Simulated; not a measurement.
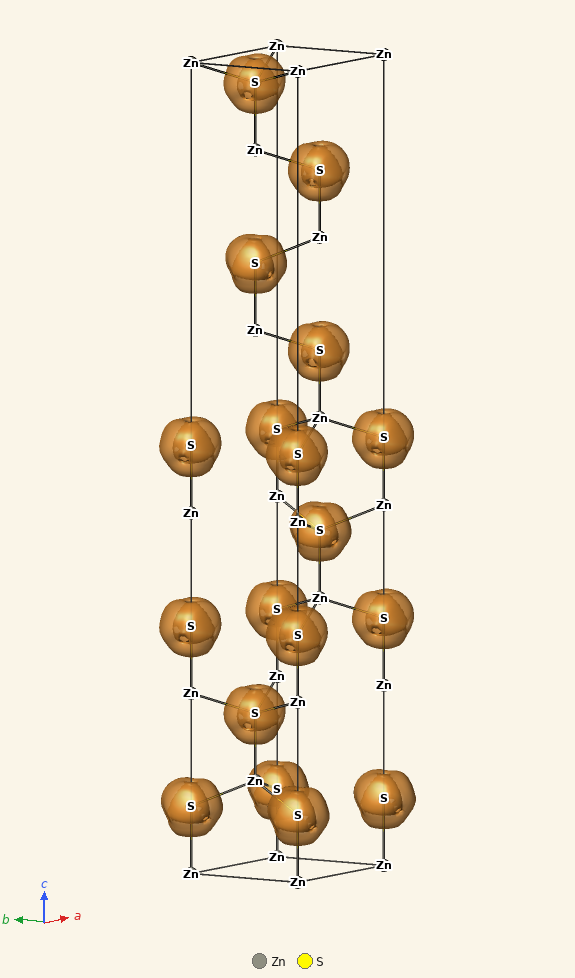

The picture shows: ZnS. Isosurface of the ELF at 0.8 (orange), seen at an oblique angle. Core shells and regions of very low density are left out. Sticks mark near contacts.

Space group R3m; a structure from a database of computed crystals, not necessarily the ambient phase.

These are results of an electronic-structure code, DFT r2SCAN, scalar-relativistic, plane waves, PAW, not measurements.

> Describe the localisation domains.

The ELF exceeds this value in nine regions wrapped around S (the valence shell of each), counted in one cell of 18 atoms. Regions shared between cells count once.

Values along the shortest contacts:
Zn–S (2.33 Å): the ELF peaks at about 0.90 in the valence shell of S, 0.8 Å from its nucleus, and is about 0.60 at the midpoint.

> Does the calculation give a band gap?

It is gapped, with a Kohn–Sham gap of 2.8 eV on the k-point mesh, an upper bound to the gap of this method.

Time and hardware: a run of the r2SCAN cell relaxation behind this (6 atoms in its input) needed 1.8 min on one thread of Arm Neoverse V1, with a peak memory of 0.65 GiB. The host was shared, and the program was a development build.
